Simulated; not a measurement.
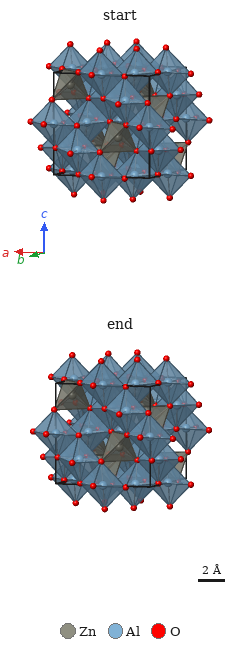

The structure of a crystal of Al$_{2}$ZnO$_{4}$ (set up in Fd-3m) before (top) and after (bottom) a relaxation, at one scale.

The picture is a polyhedral view of the conventional cell (4 times the calculation's cell), seen from a free direction. Lengths and directions refer to the drawn axes.

The start goes back to a measured structure.

Theory: DFT, PAW plane waves, r2SCAN.

Input file:
```yaml
crystal:
  lattice:
    - [0.0, 3.99834486, 3.99834486]
    - [3.99834486, 0.0, 3.99834486]
    - [3.99834486, 3.99834486, 0.0]
  atoms:
    - { symbol: Zn, position: [0.125, 0.125, 0.125] }
    - { symbol: Zn, position: [0.875, 0.875, 0.875] }
    - { symbol: Al, position: [0.5, 0.5, 0.5] }
    - { symbol: Al, position: [0.0, 0.5, 0.5] }
    - { symbol: Al, position: [0.5, 0.5, 0.0] }
    - { symbol: Al, position: [0.5, 0.0, 0.5] }
    - { symbol: O, position: [0.2641, 0.2641, 0.2641] }
    - { symbol: O, position: [0.2923, 0.7359, 0.7359] }
    - { symbol: O, position: [0.2641, 0.2641, 0.7077] }
    - { symbol: O, position: [0.7359, 0.2923, 0.7359] }
    - { symbol: O, position: [0.7077, 0.2641, 0.2641] }
    - { symbol: O, position: [0.7359, 0.7359, 0.7359] }
    - { symbol: O, position: [0.2641, 0.7077, 0.2641] }
    - { symbol: O, position: [0.7359, 0.7359, 0.2923] }
  symmetry: { tolerance: 0.0003 }
kpoints:
  mp_grid: { grid: [6, 6, 6], shift: [0, 0, 0] }
magnetization:
  spin_polarized: false
scf:
  occupations: { method: fermi_dirac }
  lower_state_search: "off"
hamiltonian:
  pseudopotentials: { kind: paw }
  xc: r2scan
basis:
  ecutwfc: 500
  fft_grid_basis: typed
relax:
  max_steps: 80
  cell: { p_target: 20.0 }
output:
  forces: true
  stress: true
  eigenvalues: true
  bader: true
  populations: true
  elf: true
  write_potential: true
  volumetric_format: npy
  dos:
    e_range: [-12, 8]
    de: 0.05
    projected: { site_lists: { Al: [Al], O: [O], Zn: [Zn] } }
checkpoint:
  read: saved_state
```

Run as
```bash
dft run input.yaml --threads 2 --pin off --max-ram 3584MiB --backend cpu --events-out ev --progress --plain --runs-dir out
```

> Describe what moved and what it gained.

Over 3 accepted moves (4 points after the start) the energy rises by 0.504 eV per cell of the calculation. With the target pressure of 20 GPa, the enthalpy E + pV changes by −0.261 eV per cell of the calculation. Largest force component: 0.074 eV/Å at the start, 0.00051 eV/Å at the end. The pressure goes from 7.10 to 20.02 GPa. At 1 point the geometry stayed and the basis and grid were re-selected for the new cell (energy shift of 4.5 meV per cell of the calculation at most each time). The largest moves relative to the cell, 0.009 Å, are those of 8 atoms (O7, O8, O9, O10 and others). O7 goes along [−1 −1 −1]. Al and Zn stay in place. Cell: a = b = c 7.997 → 7.867 Å (−1.6 %). Volume −4.8 %. Some distances before and after: Zn1–O11 1.927 → 1.887 Å, Al3–O10 1.893 → 1.867 Å. The space group stays Fd-3m (No. 227).

The run behind this (14 atoms in its input) took 1.9 min of wall time on 2 threads of Arm Neoverse V1. The host was shared, so the time is rough. The program was a development build.
